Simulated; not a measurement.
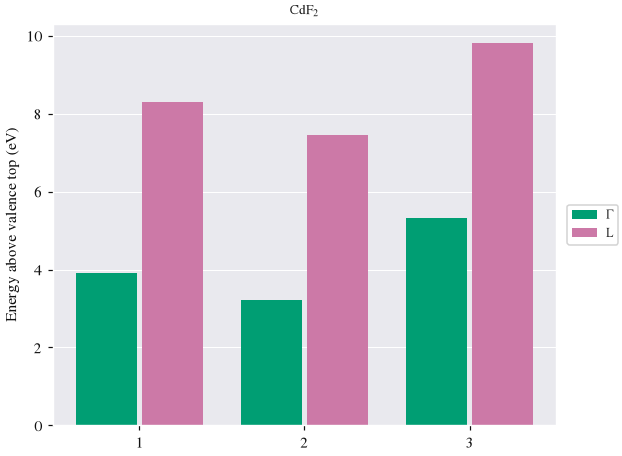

Lowest conduction level at each named k point, counted from the valence-band top at W, by several methods on one cell of CdF$_{2}$, space group I4/mmm, 3 atoms in the primitive cell, relaxed with r2SCAN+rVV10, then under −2.18 % uniaxial y strain; a = 3.794 Å, c = 5.248 Å (tetragonal axes). All runs are without spin-orbit coupling and carry no moments. Points keep the names that they have in the unstrained cell. The names follow the standardised cell of this lattice; in reduced coordinates of the cell that was run, L is (0.5, 0.5, 0.5) and W is (0.5, 0.25, 0.75). The cell is at 10 GPa in PBE.

Which column is which method? They are PBE, r2SCAN and HSE06.

1 is r2SCAN; 2 is PBE; 3 is HSE06.

```csv
method,program,Γ (eV),L (eV)
PBE,unnamed code,3.21,7.45
r2SCAN,unnamed code,3.90,8.29
HSE06,unnamed code,5.33,9.81
```

Does HSE06 shift these levels rigidly from PBE?

The shifts are +2.12 eV at Γ and +2.36 eV at L, and at points that aren't plotted +2.45 eV (X), +2.45 eV (K) and +2.47 eV (W): over the named points that both runs hold, a spread of 0.35 eV on a mean of 2.37 eV, so one shift describes them only roughly.

Settings. PBE: built-in PAW set, 8×8×8 k mesh, 420 eV cutoff, Fermi-Dirac smearing of 0.02 eV. r2SCAN: built-in PAW set, 8×8×8 k mesh, 500 eV cutoff, fixed occupations. HSE06: built-in PAW set, 6×6×6 k mesh, 420 eV cutoff, fixed occupations.

LDA, GGA and most meta-GGA functionals understate gaps. r2SCAN and HSE06: the PAW data sets were made with another functional. The names follow the standardised cell of this lattice; in reduced coordinates of the cell that was run, X is (0.5, 0, 0.5), K is (0.375, 0.375, 0.75) and W is (0.5, 0.25, 0.75).

Wall-clock times with 3 atoms in the input: PBE single point, 1.1 s; r2SCAN single point, 2.6 s; HSE06 single point, 30 s. They ran on 4 threads of Arm Neoverse V1. Launch command: `dft run input.yaml --threads 4 --pin off --max-ram 4608MiB --backend cpu --events-out ev --progress --plain --runs-dir out`. The times give a sense of scale, and aren't a controlled comparison. The hosts were shared, so the times are rough. The program was a development build.
